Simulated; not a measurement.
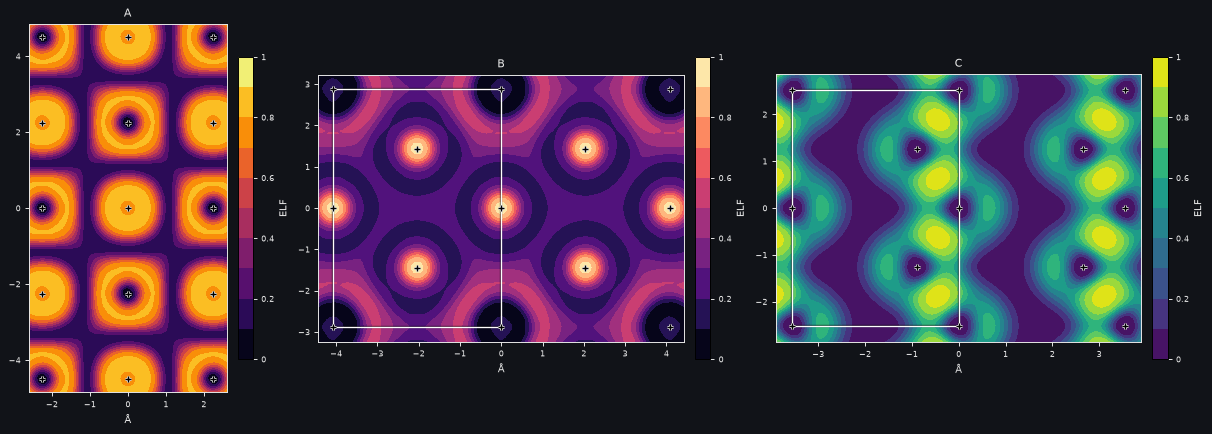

The electron localisation function of 3 systems, each on a plane through atoms (crosses mark nuclei in the plane).

All numbers below come from an electronic-structure code, DFT PBEsol, scalar-relativistic, plane waves, PAW.

System 1: AlCu3, the (001) plane of the calculation cell. Space group Fm-3m; a cell that goes back to a database of computed crystals (as listed there, or changed since), not necessarily the ambient phase; computed without spin polarisation.

```yaml
crystal:
  lattice:
    - [0.00000, 2.88347, -2.88347]
    - [5.76694, 0.00000, 0.00000]
    - [-2.88347, -5.76694, -2.88347]
  atoms:
    - { symbol: Al, position: [0.66667, 0.66667, 0.33333] }
    - { symbol: Al, position: [0.00000, 0.00000, 0.00000] }
    - { symbol: Al, position: [0.33333, 0.33333, 0.66667] }
    - { symbol: Cu, position: [0.00000, 0.50000, 0.00000] }
    - { symbol: Cu, position: [0.33333, 0.83333, 0.66667] }
    - { symbol: Cu, position: [0.66667, 0.16667, 0.33333] }
    - { symbol: Cu, position: [0.16667, 0.41667, 0.33333] }
    - { symbol: Cu, position: [0.50000, 0.75000, 0.00000] }
    - { symbol: Cu, position: [0.83333, 0.08333, 0.66667] }
    - { symbol: Cu, position: [0.83333, 0.58333, 0.66667] }
    - { symbol: Cu, position: [0.16667, 0.91667, 0.33333] }
    - { symbol: Cu, position: [0.50000, 0.25000, 0.00000] }
```

System 2: C, the (101) plane of the conventional cell. Space group Fd-3m.

```
C
1.0
     3.55381    0.00000    0.00000
     0.00000    3.55381    0.00000
     0.00000    0.00000    3.55381
C
8
Cartesian
  0.0000 0.0000 0.0000
  1.7769 1.7769 0.0000
  1.7769 0.0000 1.7769
  0.0000 1.7769 1.7769
  0.8885 0.8885 0.8885
  2.6654 2.6654 0.8885
  2.6654 0.8885 2.6654
  0.8885 2.6654 2.6654
```

System 3: HfN, the (100) plane of the conventional cell. Space group Fm-3m; computed without spin polarisation.

```
CELL_PARAMETERS angstrom
4.50155 0.00000 0.00000
0.00000 4.50155 0.00000
0.00000 0.00000 4.50155
ATOMIC_POSITIONS crystal
Hf 0.00000 0.00000 0.00000
Hf 0.50000 0.50000 0.00000
Hf 0.50000 0.00000 0.50000
Hf 0.00000 0.50000 0.50000
N 0.50000 0.00000 0.00000
N 0.00000 0.50000 0.00000
N 0.00000 0.00000 0.50000
N 0.50000 0.50000 0.50000
```

Question: Which map belongs to which system?

Answer: Panel A is system 3, HfN: the plane holds Hf and N. Hf–N (2.25 Å): the ELF peaks at about 0.80 in the valence shell of N, 0.6 Å from its nucleus, and drops to about 0.15 between the two atoms (no shared electron pair shows on this line). Panel B is system 1, AlCu3: the plane holds Al and Cu. Al–Cu (2.50 Å): the ELF is about 0.40 at the midpoint. Panel C is system 2, C: the plane holds C. C–C (1.54 Å): the ELF peaks at about 0.95 between the atoms (a shared electron pair).

Cost: 3 timed runs behind this (PBEsol cell relaxation; inputs of 2 to 12 atoms) took 2 s to 4.2 min of wall time each, on 1 to 2 threads of various Arm Neoverse and Intel Xeon processors. Launch command of the longest: `dft run input.yaml --threads 2 --pin off --max-ram 5120MiB --backend cpu --events-out ev --progress --plain --runs-dir out`. The hosts were shared, so the times are rough. The program was a development build.
